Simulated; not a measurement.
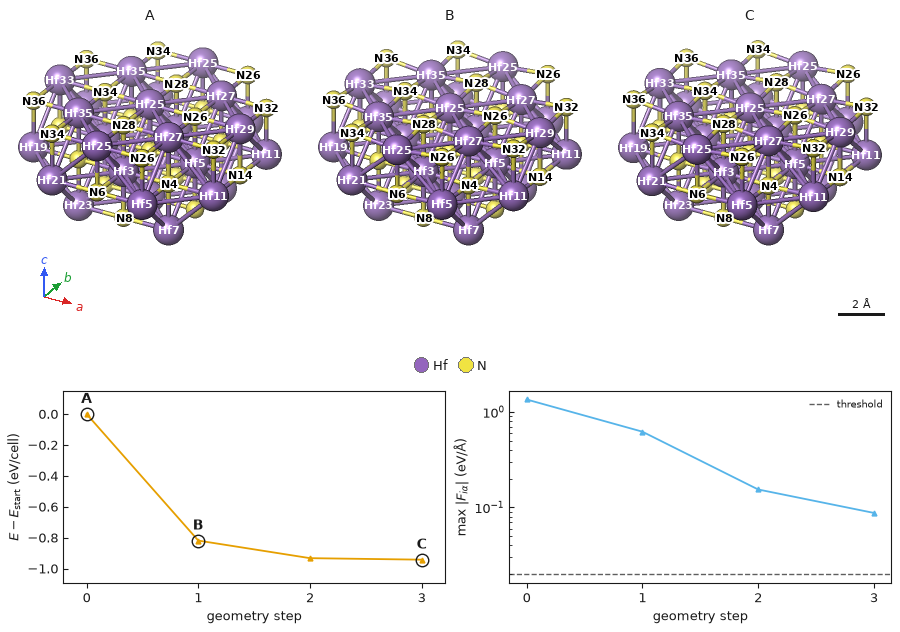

Frames of a constrained relaxation of a slab of composition HfN (cut from the Fm-3m phase), marked on the history of the run. The picture is a ball-and-stick view of the atoms within 5.8 Å of the atom that moves most (axes of the 1 × 2 repeat of the cell, outlined in the plane, without the vacuum (origin shifted)), seen from a free direction.

Case: flat (0 0 1) slab. 12 atoms are held fixed.

Level of theory: DFT PBE, scalar-relativistic, plane waves, PAW. Settings: plane-wave cutoff 420 eV; k-point mesh 3 × 8 × 1; occupations gaussian; smearing width 0.1 eV; no spin polarisation; dipole correction; atoms relaxed in a fixed cell; force threshold 0.02 eV/Å; at most 45 steps.

Q: What happens along the run?

A: The run was cut off at its time limit before the relaxation converged, so the last structure is only a point on the way. After 3 geometry steps the energy has fallen by 0.942 eV per cell of the calculation. Largest force component left free by the constraints: 1.4 eV/Å at the start, 0.088 eV/Å at the end. The largest moves, 0.17 Å, are those of Hf atoms. Largest moves by element: Hf 0.17 Å, N 0.10 Å. The lattice vectors keep their values. Near-neighbour distances that change, for instance: Hf–Hf 3.216 → 3.120 Å, Hf–N 2.274 → 2.179 Å, Hf–N 2.274 → 2.364 Å, Hf–N 2.274 → 2.200 Å. Among the angles between lasting bonds that change: Hf–N–Hf 180.0° → 168.6°, Hf–N–Hf 90.0° → 84.3°, Hf–N–Hf 180.0° → 176.8°. From step 0 to 1: Hf atoms move most (0.19 Å), energy −0.818 eV per cell of the calculation. From step 1 to 3: Hf atoms move most (0.03 Å), energy −0.123 eV per cell of the calculation.

Time and hardware: the PBE relaxation behind this (36 atoms in its input) was stopped at its time limit after 23 min of wall time on 4 threads of Intel Xeon at 2.5 GHz (Skylake/Cascade Lake), with a peak memory of 7.7 GiB. Launch command: `dft run input.yaml --threads 4 --pin off --max-ram 11264MiB --backend cpu --events-out ev --progress --plain --runs-dir out`. The host was shared, so the time is rough. The program was a development build.
